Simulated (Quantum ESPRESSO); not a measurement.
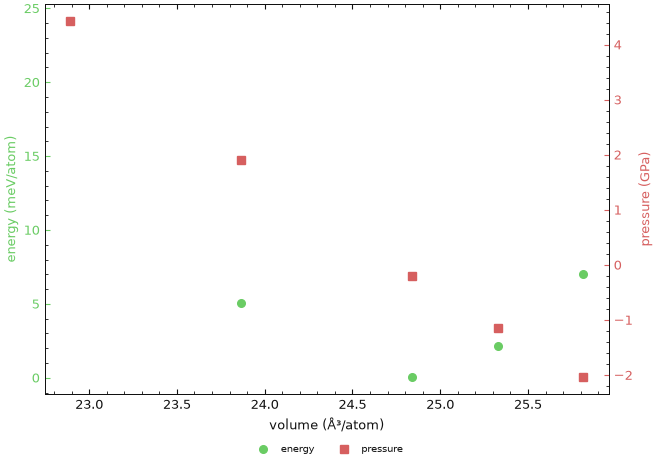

The plot gives the computed energy and pressure against volume for Sc, space group P-1 (No. 2).

Cell as given: a = 3.202 Å, b = 3.216 Å, c = 3.226 Å, α = 61.44°, β = 61.31°, γ = 62.16°; 1 atom.

How it was computed, with Quantum ESPRESSO 7.5: plane-wave DFT, no spin polarisation; energies at scaled volumes of the given cell, shape and fractions fixed, counted from the fit's minimum, third-order Birch-Murnaghan fit. Level: PBE.

k mesh 10×10×10; occupations Fermi–Dirac; smearing width 0.05 eV; potentials SSSP 1.3 efficiency PBE; wave cutoff 816.3 eV; density cutoff 3265 eV.

The points at volume 23.38 Å³/atom and 24.35 Å³/atom are left out of the plot. What values does the calculation give there?

```csv
volume (Å³/atom),energy (meV/atom),pressure (GPa)
23.38,12.69,3.11
24.35,0.96,0.81
```

Note: the atomic fractions, and in a volume scan the shape, are frozen while scaling, which makes layered, chain and framework solids too stiff.

The PBE equation of state behind this took 7 min of wall time on one thread of Arm Neoverse V2. Launch command: `OMP_NUM_THREADS=1 pw.x -in pw.in > pw.out`. The host was shared with other jobs, which can slow a run.
